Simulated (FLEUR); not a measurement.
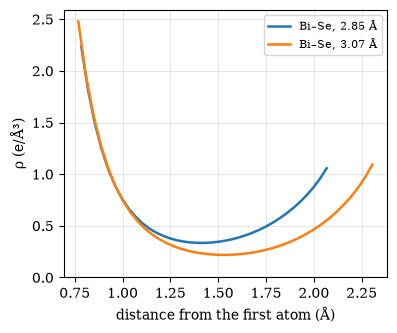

*Bi₂Se₃. Total electron density along straight lines between neighbouring atoms. The curves leave out the atomic cores.*

Space group R-3m.

Theory: Kohn-Sham DFT of a periodic cell, MJW, all-electron (FLEUR).

The calculation treats all electrons.

```cif
data_structure
_symmetry_space_group_name_H-M 'P 1'
_symmetry_Int_Tables_number 1
_cell_length_a 4.1430
_cell_length_b 4.1430
_cell_length_c 28.6360
_cell_angle_alpha 90.000
_cell_angle_beta 90.000
_cell_angle_gamma 120.000
_cell_volume 425.67
loop_
_atom_site_label
_atom_site_type_symbol
_atom_site_fract_x
_atom_site_fract_y
_atom_site_fract_z
_atom_site_occupancy
Bi1 Bi 0.33333 0.66667 0.26587 1
Bi2 Bi 0.00000 0.00000 0.59920 1
Bi3 Bi 0.66667 0.33333 0.93253 1
Bi4 Bi 0.33333 0.66667 0.06747 1
Bi5 Bi 0.00000 0.00000 0.40080 1
Bi6 Bi 0.66667 0.33333 0.73413 1
Se1 Se 0.66667 0.33333 0.12163 1
Se2 Se 0.33333 0.66667 0.45497 1
Se3 Se 0.00000 0.00000 0.78830 1
Se4 Se 0.00000 0.00000 0.21170 1
Se5 Se 0.66667 0.33333 0.54503 1
Se6 Se 0.33333 0.66667 0.87837 1
Se7 Se 0.00000 0.00000 0.00000 1
Se8 Se 0.66667 0.33333 0.33333 1
Se9 Se 0.33333 0.66667 0.66667 1
```

What can be read from the curves?

Answer. Bi–Se (2.85 Å): ρ at the midpoint is about 0.33 e/Å³.
Bi–Se (3.07 Å): ρ at the midpoint is about 0.22 e/Å³.

The MJW band structure behind this (5 atoms in its input) took 28 min of wall time on one thread of Arm Neoverse V1. Launch command: `inpgen -f crystal.txt -profile fastHighL; fleur_MPI; fleur_MPI (bands)`. The host was shared, so the time is rough.
